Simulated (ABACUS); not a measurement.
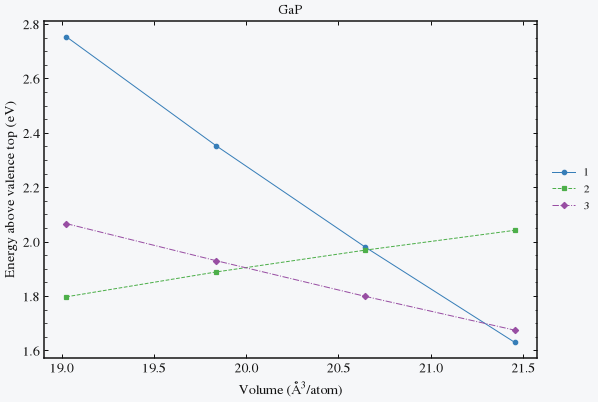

Lowest conduction level at each named k point, counted from the valence-band top at Γ. The curves are numbered.

System: zincblende GaP, space group F-43m, 2 atoms in the primitive cell. The cell is scaled uniformly. Computed with ABACUS 3.10.1: r2SCAN, SG15 ONCV 1.2 PBE, DZP LCAO (the cutoffs set its grid) basis, no spin polarisation, no spin-orbit coupling, 6×6×6 k mesh, Fermi-Dirac smearing of 0.05 eV.

**Which curve belongs to which k point: L, X and Γ?**

1 is Γ; 2 is X; 3 is L. L falls by 0.40 eV, X rises by 0.24 eV and Γ falls by 1.12 eV.

**Does the lowest of these conduction levels change place?**

Going by straight lines between the points, the lowest is the one at X up to about 19.99 Å³/atom, the one at L up to about 21.29 Å³/atom and the one at Γ beyond. With the valence top at Γ, the lowest of these transitions turns from indirect to direct near 21.29 Å³/atom.

The atomic orbitals were generated for these runs and aren't a published set. The potentials were made for another functional. The basis of atomic orbitals isn't converged, which shifts gaps and empty levels. Measured GaP has its conduction bottom near X; the order of its valleys hangs on the functional and the volume. LDA, GGA and most meta-GGA functionals understate gaps.

Time and hardware: 4 timed runs behind this (r2SCAN equation of state; inputs of 2 atoms) needed 14 to 16 s of wall time each, on 4 MPI ranks of AMD EPYC 7R43 (Zen 3). Launch command: `OMP_NUM_THREADS=1 mpirun -np 4 abacus > log`. The hosts were shared, so the times are rough.
